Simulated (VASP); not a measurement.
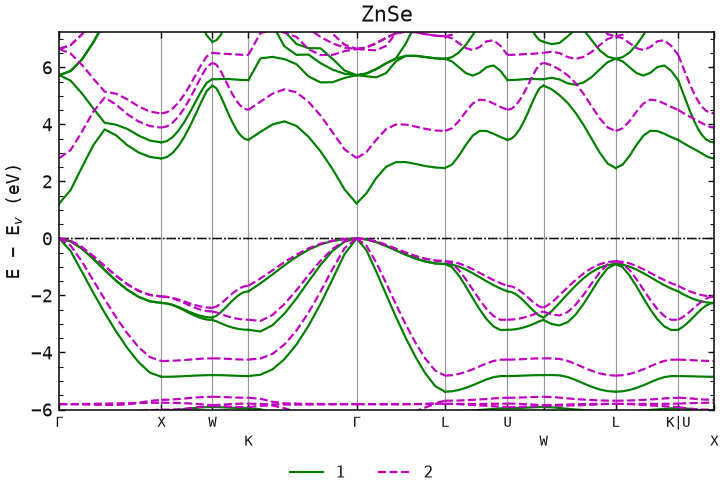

Band structures of zincblende ZnSe, space group F-43m, 2 atoms in the primitive cell (cubic a = 5.640 Å), by two methods on the same cell. Each is counted from its own valence-band top.

### Which curve is which? The methods: TB-mBJ, PBEsol.

1 is PBEsol; 2 is TB-mBJ. PBEsol gives a gap of 1.23 eV along the path and TB-mBJ gives a gap of 2.82 eV along the path.

Settings. PBEsol: VASP PAW PBE potentials, release 64 (Zn, Se), no spin polarisation, no spin-orbit coupling, 8×8×8 k mesh, 520 eV cutoff, Gaussian smearing of 0.02 eV (VASP). TB-mBJ: VASP PAW PBE potentials, release 64 (Zn, Se), no spin polarisation, no spin-orbit coupling, 8×8×8 k mesh, 520 eV cutoff, Gaussian smearing of 0.02 eV (VASP 6.6.1).

The PAW data sets were made with another functional. Spin-orbit coupling is left out, which matters for Se. The cell was derived from a database entry in an earlier step, so it needn't be the measured one. TB-mBJ: this is a model potential built to give gaps, with no total energy. LDA, GGA and most meta-GGA functionals understate gaps.

Wall times with 2 atoms in the input: PBEsol band structure, 51 s; TB-mBJ band structure, 2.6 min. They ran on one MPI rank of Intel Xeon Platinum 8259CL (Skylake/Cascade Lake). Launch command: `mpirun -np 1 vasp_std > vasp.out`. The times give a sense of scale, and aren't a controlled comparison. The hosts were shared with other jobs, which can slow a run.
